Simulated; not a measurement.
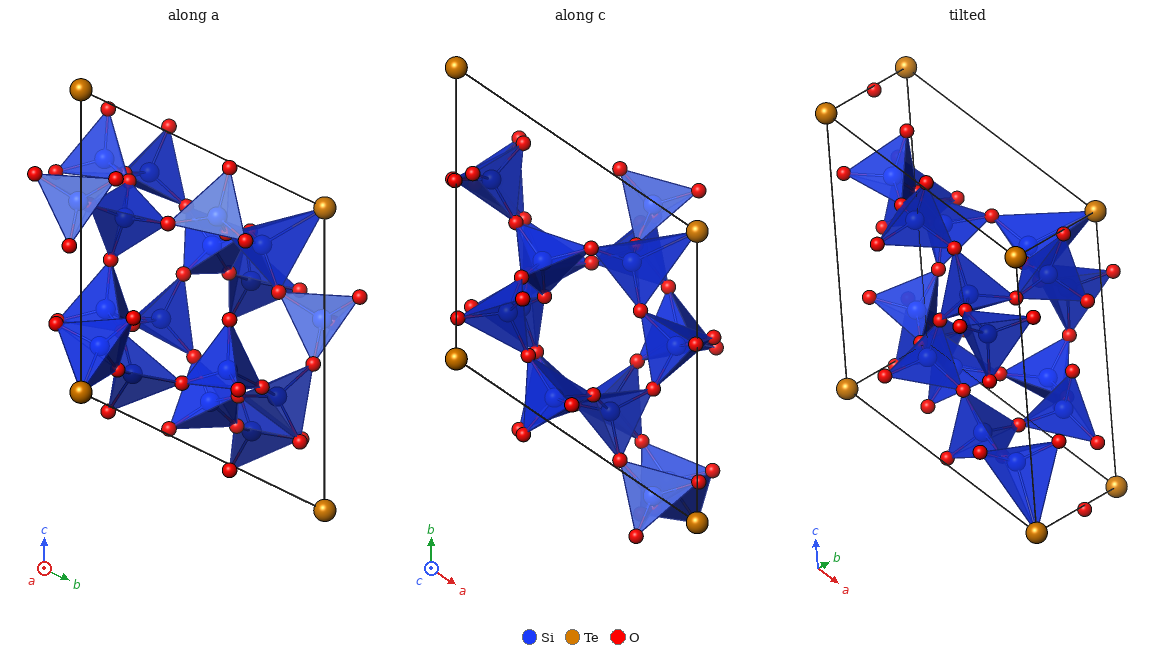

We look at a polyhedral model of the crystal along the a axis, along the c axis and slightly off an axis. The wireframe shows the simulation cell. Some atoms of the next cells are drawn as well. Cell: a = 9.838 Å, b = 9.838 Å, c = 10.094 Å, α = 104.86°, β = 104.86°, γ = 117.35°.

Formula: Si16TeO31. Symmetry: P1 (translations only). Cell content 16 Si, 1 Te, 31 O; Z = 1. Each Te has two Si in a bent arrangement at about 2.5 Å. The coordination shell of O holds two Si at about 1.6 to 1.7 Å. The bonds build a three-dimensional framework.

The structure was taken from a structure listed in the Materials Project, repeated into a supercell with a point defect put in. The atoms were relaxed in a fixed cell with DFT PBE, scalar-relativistic, plane waves, PAW.

Timing: the PBE relaxation behind this (48 atoms in its input) needed 6.3 min on 4 threads of Intel Xeon Platinum 8581C (Emerald Rapids), with a peak memory of 3.1 GiB. The host was shared, and the program was a development build.
